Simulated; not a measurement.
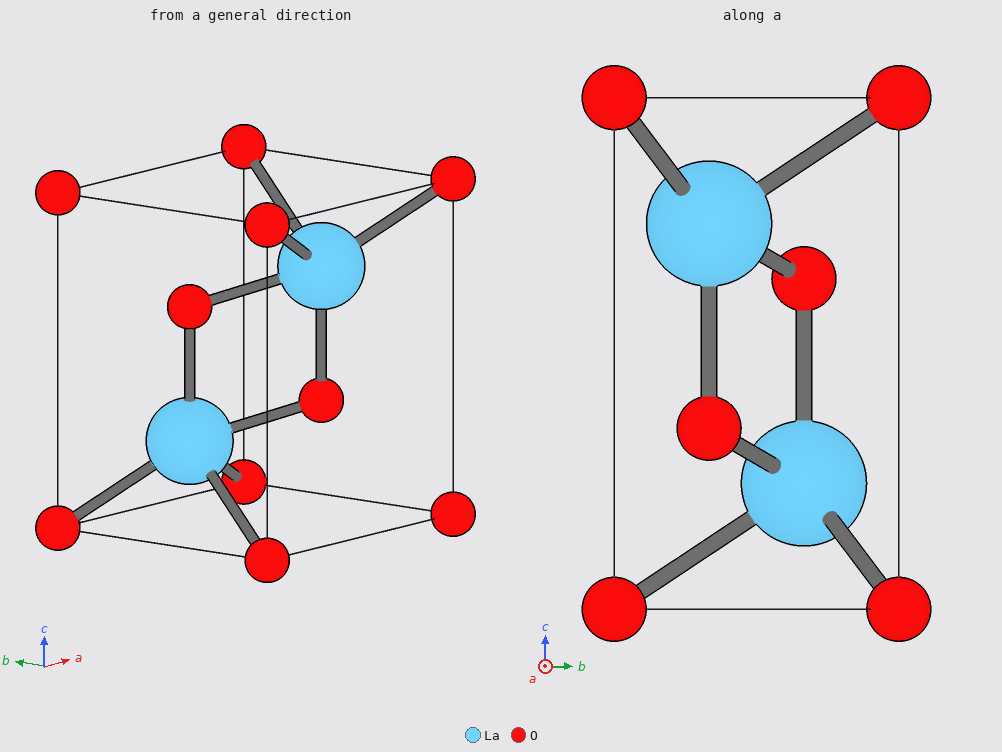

The figure gives a ball-and-stick picture of the atoms, viewed from a general direction and along the a axis. Thin lines show the conventional unit cell, with boundary atoms drawn in all their periodic places.

The lattice constants are a = 3.935 Å, b = 3.935 Å, c = 6.126 Å, α = 90.00°, β = 90.00°, γ = 120.00°.

Question: Read off the composition.

Answer: La2O3. The cell holds 2 La, 3 O, counting shared atoms by their share.

Question: What is the Hermann-Mauguin symbol of the space group?

Answer: P-3m1 (No. 164), with La on 2d, O on 2d and O on 1a.

Question: Describe the connectivity.

Answer: The bonds build a three-dimensional framework.

Origin of the cell: a structure listed in the Materials Project. The geometry is the end of a relaxation with DFT, r2SCAN, plane waves, PAW.

Cost: the r2SCAN relaxation behind this (15 atoms in its input) needed 82 s of wall time on one NVIDIA H100 GPU, with 2 threads of AMD EPYC 7R13 (Zen 3). The host was shared with other jobs. The program was a development build.
